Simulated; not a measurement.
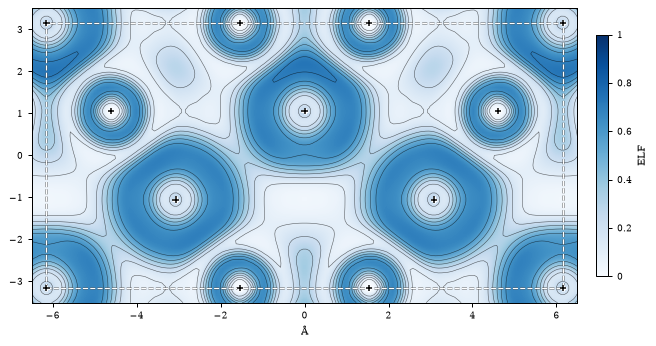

The ELF on a plane through atoms (crosses mark nuclei in the plane).

Computed with Kohn-Sham DFT of a periodic cell, r2SCAN, built-in PAW.

Candidates:
A. TiAs, a = 3.65 Å, b = 3.65 Å, c = 12.30 Å, α = 90.00°, β = 90.00°, γ = 120.00°. Space group P6₃/mmc; not relaxed (largest force 0.8 eV/Å); computed pressure about −3 GPa in this cell.
B. Fe, a = 2.85 Å, b = 2.85 Å, c = 2.85 Å, α = 90.00°, β = 90.00°, γ = 90.00°. Space group Im-3m; computed pressure about 4 GPa in this cell; spin-polarised.

Which candidate gave the map?

Answer. Candidate A: TiAs on the (110) plane of the conventional cell, which holds As and Ti. Ti–As (2.61 Å): the ELF is about 0.45 at the midpoint.

Of two timed runs behind this, the shorter took 4.7 s of wall time and the longer 37 s, on 1 to 4 threads of Intel Xeon at 2.3 GHz or Intel Xeon at 2.5 GHz (Skylake/Cascade Lake). The hosts were shared with other jobs. The program was a development build.
